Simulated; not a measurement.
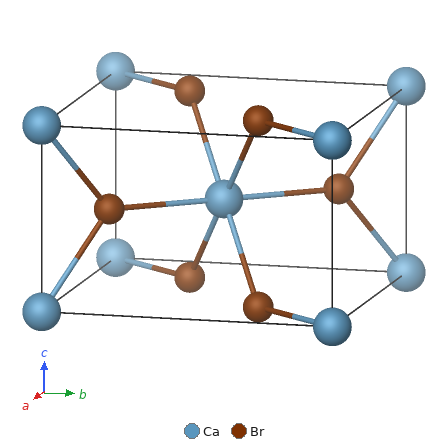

System: CaBr₂, space group Pnnm (No. 58). The picture shows the conventional cell.

The given structure:
```
CELL_PARAMETERS angstrom
6.58400 0.00000 0.00000
0.00000 6.87100 0.00000
0.00000 0.00000 4.34200
ATOMIC_POSITIONS crystal
Ca 0.00000 0.00000 0.00000
Ca 0.50000 0.50000 0.50000
Br 0.27500 0.32500 0.00000
Br 0.72500 0.67500 0.00000
Br 0.77500 0.17500 0.50000
Br 0.22500 0.82500 0.50000
```

Method: volume and cell lengths of one structure relaxed by several density functionals; plane waves with PAW datasets, Γ-centred k mesh. All runs: no spin polarisation.

| setting | value |
| --- | --- |
| occupations | Gaussian |
| smearing width | 0.02 eV |

The space group named is that of the starting cell.

What does the calculation give for the volume by functional? The cases: PBE+D3(BJ); PBE; LDA.

LDA gives 30.04 Å³/atom, PBE+D3(BJ) 31.97 Å³/atom and PBE 34.19 Å³/atom.

```json
{"functional": "PBE+D3(BJ)", "volume (Å³/atom)": "31.97", "gap on the k mesh (eV)": "4.540"}
{"functional": "PBE", "volume (Å³/atom)": "34.19", "gap on the k mesh (eV)": "4.549"}
{"functional": "LDA", "volume (Å³/atom)": "30.04", "gap on the k mesh (eV)": "4.268"}
```

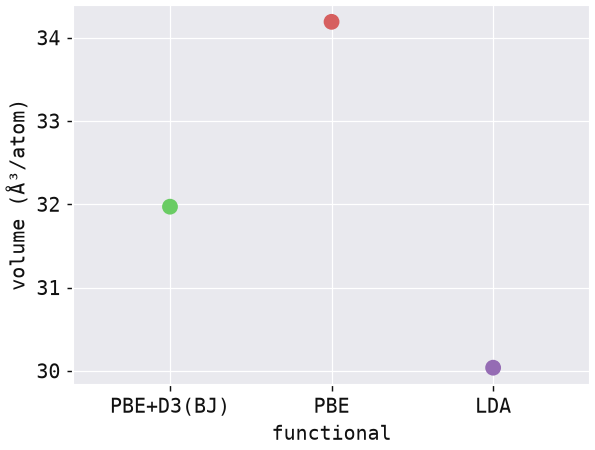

Wall-clock times with 6 atoms in the input, where recorded: PBE cell relaxation, 32 s on 2 threads of Arm Neoverse V2; PBE+D3(BJ) cell relaxation, 95 s on one thread of Intel Xeon Platinum 8488C (Sapphire Rapids); LDA cell relaxation, 98 s on one thread of Intel Xeon Platinum 8488C (Sapphire Rapids). This isn't a like-for-like benchmark. The hosts were shared, so the times are rough. The program was a development build.
